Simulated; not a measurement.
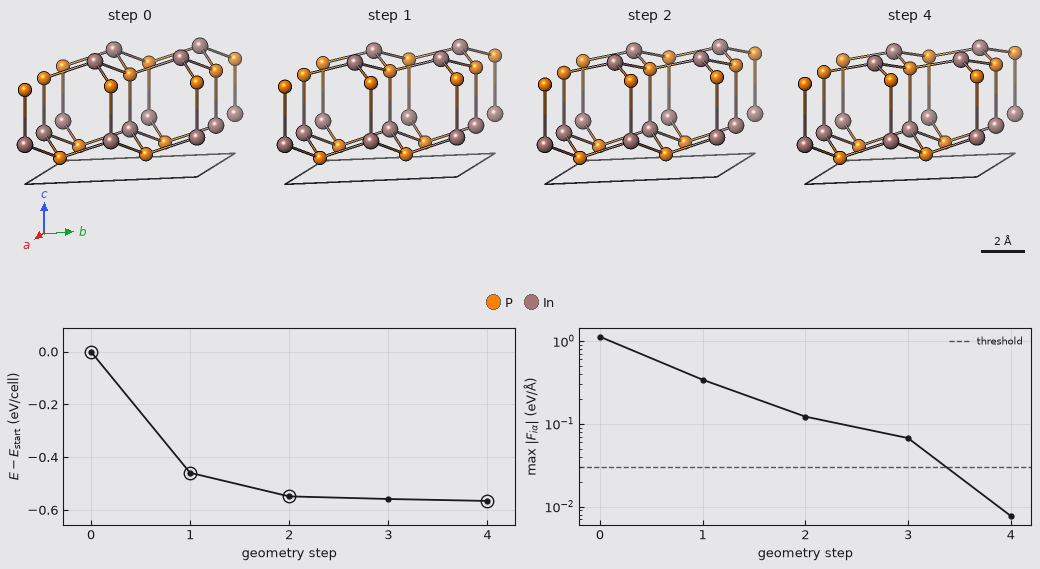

Frames of a constrained relaxation of a slab of composition InP (cut from the F-43m phase), marked on the history of the run. A ball-and-stick model of the cell of the calculation, outlined in the plane, without the vacuum (origin shifted), seen slightly off an axis.

Case: clean slab, lower planes held. The slab is the (1 1 1) face of InP. 8 atoms are held fixed.

These are results of an electronic-structure code, DFT PBE, scalar-relativistic, plane waves, PAW, not measurements. (plane-wave cutoff 420 eV; k-point mesh 2 × 2 × 1; occupations gaussian; smearing width 0.05 eV; no spin polarisation; dipole correction; atoms relaxed in a fixed cell; force threshold 0.03 eV/Å; at most 70 steps)

Q: Describe the path.

A: The largest moves, 0.29 Å, are those of P atoms. Largest moves by element: P 0.29 Å, In 0.09 Å. The lattice vectors keep their values. Among the contacts that change: In–P 2.581 → 2.867 Å, In–P 2.581 → 2.481 Å. Among the angles between lasting bonds that change: In–P–In 109.5° → 101.2°, In–P–In 109.5° → 116.3°, P–In–P 109.5° → 116.3°. Over 4 geometry steps the energy falls by 0.566 eV per cell of the calculation. The largest force component left free by the constraints goes from 1.1 to 0.0077 eV/Å. From step 0 to 1: P atoms move most (0.15 Å), energy −0.459 eV per cell of the calculation. From step 1 to 2: P atoms move most (0.10 Å), energy −89.4 meV per cell of the calculation. From step 2 to 4: In atoms move most (0.04 Å), energy −17.3 meV per cell of the calculation.

Limits of the set-up: the k-point mesh may be coarse for a cell with partly filled bands.

Timing: a run of the PBE relaxation behind this (16 atoms in its input) needed 27 s of wall time on 4 threads of Arm Neoverse V2, with a peak memory of 1.6 GiB. The command was `dft run input.yaml --threads 4 --pin off --max-ram 10240MiB --backend cpu --events-out ev --progress --plain --runs-dir out`. The host was shared with other jobs. The program was a development build.
